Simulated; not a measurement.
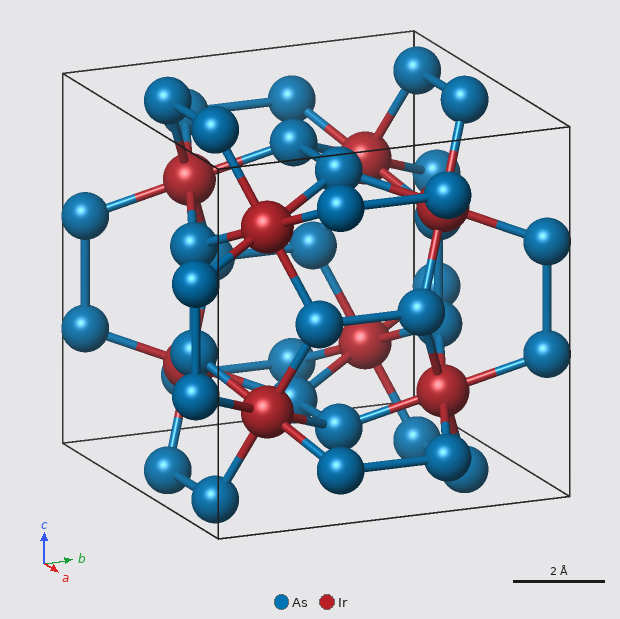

Ball-and-stick representation of a periodic structure, projected slightly off an axis. The edges of the conventional unit cell are marked.

As₃Ir, space group Im-3 (No. 204), a = 8.515 Å, b = 8.515 Å, c = 8.515 Å, α = 90.00°, β = 90.00°, γ = 90.00°. Source of the structure: a structure listed in the Materials Project. Earlier steps of the study may have refined or changed the cell and positions. A calculation with the program used it as input.

This one geometry was computed with an electronic-structure code (DFT, plane waves, PAW) at four levels of theory: PBE with spin-orbit coupling, r2SCAN, PBE and HSE06. It was relaxed beforehand with r2SCAN.

> Which level gives the highest pressure at this volume, and what does that say about its equilibrium volume?

Highest: PBE with spin-orbit coupling (3.3 GPa) and PBE (3.3 GPa), which points to the largest equilibrium volume. Lowest, with the smallest volume: HSE06 (-2.0 GPa). Levels within 0.5 GPa of each other can't be told apart.

> How does the band gap change with the level of theory?

PBE: a gap of 0.15 eV, direct; PBE with spin-orbit coupling: a gap of 0.17 eV, direct; r2SCAN: a gap of 0.39 eV, direct; HSE06: a gap of 0.76 eV, indirect.

> Collect the results in a table.

| level | cutoff (eV) | k-mesh of the run's cell | gap (eV) | pressure (GPa) |
| --- | --- | --- | --- | --- |
| PBE with spin-orbit coupling | 420 | 4×4×4 | 0.17 | 3.3 |
| r2SCAN | 500 | 4×4×4 | 0.39 | 0.0 |
| PBE | 420 | 4×4×4 | 0.15 | 3.3 |
| HSE06 | 420 | 4×4×4 | 0.76 | -2.0 |

Gaps are taken on the k-mesh or band path of each run.

Run times: 4 timed runs behind this (inputs of 16 atoms) took 13 s to 5 min of wall time each, on one NVIDIA H100 GPU, with 2 threads of AMD EPYC 7R13 (Zen 3). Of these: PBE band structure, 13 s; r2SCAN single point, 19 s; HSE06 single point, 5 min. This isn't a like-for-like benchmark. The hosts were shared with other jobs. The program was a development build.
